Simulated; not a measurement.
```yaml
crystal:
  lattice:
    - [3.99909, 0.00000, 0.00000]
    - [0.00000, 3.99909, 0.00000]
    - [0.00000, 0.00000, 10.20417]
  atoms:
    - { symbol: Sn, position: [0.00000, 0.50000, 0.25000] }
    - { symbol: Sn, position: [0.50000, 0.00000, 0.75000] }
    - { symbol: Sn, position: [0.00000, 0.00000, 0.00000] }
    - { symbol: Sn, position: [0.50000, 0.50000, 0.50000] }
    - { symbol: O, position: [0.00000, 0.00000, 0.79637] }
    - { symbol: O, position: [0.50000, 0.50000, 0.29637] }
    - { symbol: O, position: [0.00000, 0.50000, 0.45363] }
    - { symbol: O, position: [0.50000, 0.00000, 0.95363] }
    - { symbol: O, position: [0.00000, 0.00000, 0.20363] }
    - { symbol: O, position: [0.50000, 0.50000, 0.70363] }
    - { symbol: O, position: [0.00000, 0.50000, 0.04637] }
    - { symbol: O, position: [0.50000, 0.00000, 0.54637] }
```

Space group I4₁/amd; a cell that goes back to a database of computed crystals (as listed there, or changed since), not necessarily the ambient phase.

Level of theory: DFT r2SCAN, scalar-relativistic, plane waves, PAW.

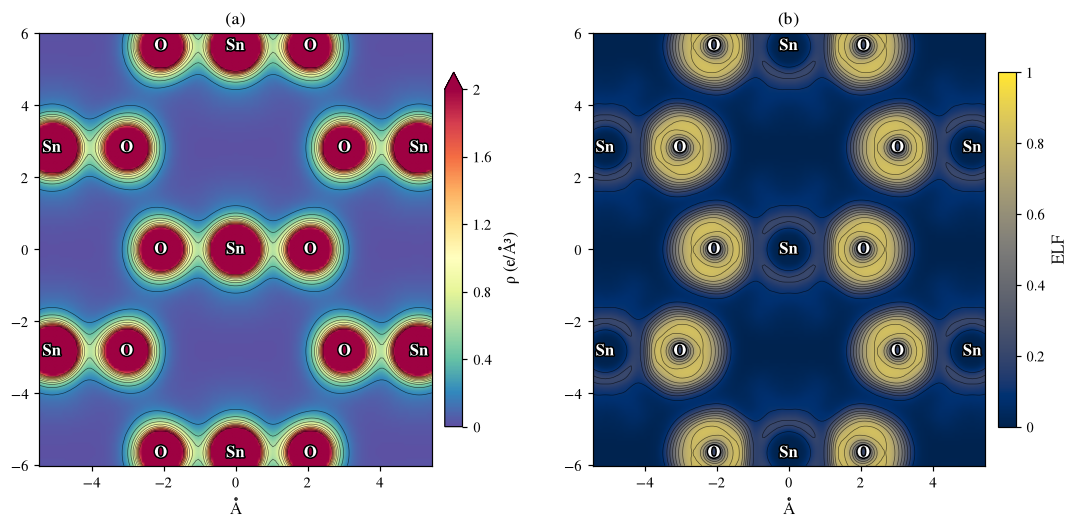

SnO2. (a) valence electron density; (b) ELF on the (110) plane of the conventional cell.

The density is the valence pseudo-density of a PAW calculation; it isn't the true density close to the nuclei.

**Describe what can be read from this map.**

The plane passes through Sn and O nuclei. Sn–O (2.08 Å): the density is about 0.64 e/Å³ at the midpoint; the ELF peaks at about 0.80 in the valence shell of O, 0.6 Å from its nucleus, and is about 0.25 at the midpoint: no localised pair shows between them. Between the atoms the lowest density in this plane is 0.01 e/Å³.

**Does the calculation give a band gap?**

It is gapped, with a Kohn–Sham gap of 2.3 eV at the computed k-points, an upper bound to the gap of this method.

A run of the r2SCAN single point behind this (6 atoms in its input) took 32 s (wall time) on one thread of Arm Neoverse V1, with a peak memory of 0.83 GiB. The command was `dft run input.yaml --threads 1 --pin off --max-ram 2560MiB --backend cpu --events-out ev --progress --plain --runs-dir out`. The host was shared with other jobs. The program was a development build.
